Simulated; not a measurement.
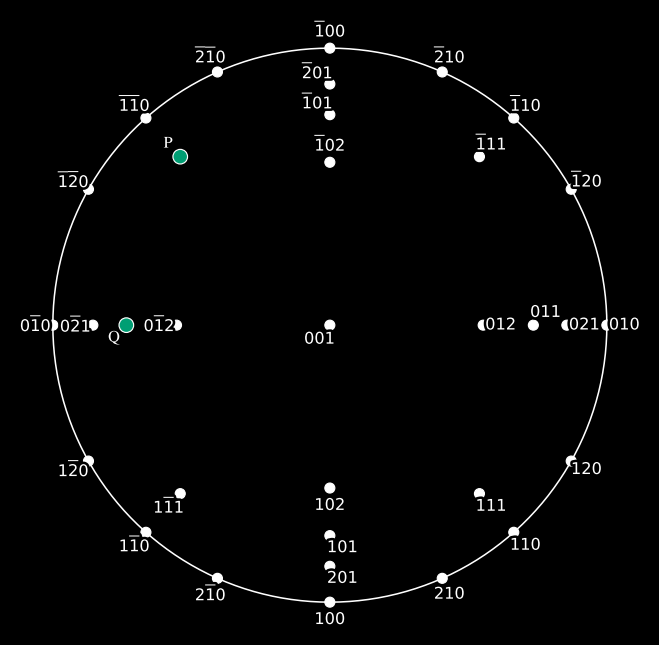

Crystal: Sr₂PdO₃, coordinates from a relaxation with DFT PBE, scalar-relativistic, plane waves, PAW. Stereographic projection of plane normals (upper hemisphere) centred on (0 0 1). All values are computed from the atomic coordinates in the standard setting (tolerance 0.002 Å).

a = 3.578 Å, b = 4.030 Å, c = 12.863 Å, α = 90.00°, β = 90.00°, γ = 90.00°.

Q: Index the poles marked P, Q.

A: P is (−1 −1 1), 78.3° from the centre; Q is (0 −1 1), 72.6° from the centre.

Q: What is the angle between the normals of (−2 0 1) and (0 −1 2), and what are their d_hkl = 1/|g|?

A: 85.8°; d = 1.772 Å and 3.415 Å.

Time and hardware: the PBE cell relaxation behind this (6 atoms in its input) took 5.9 min on one thread of Intel Xeon 6975P-C (Granite Rapids). The host was shared, so the time is rough. The program was a development build.
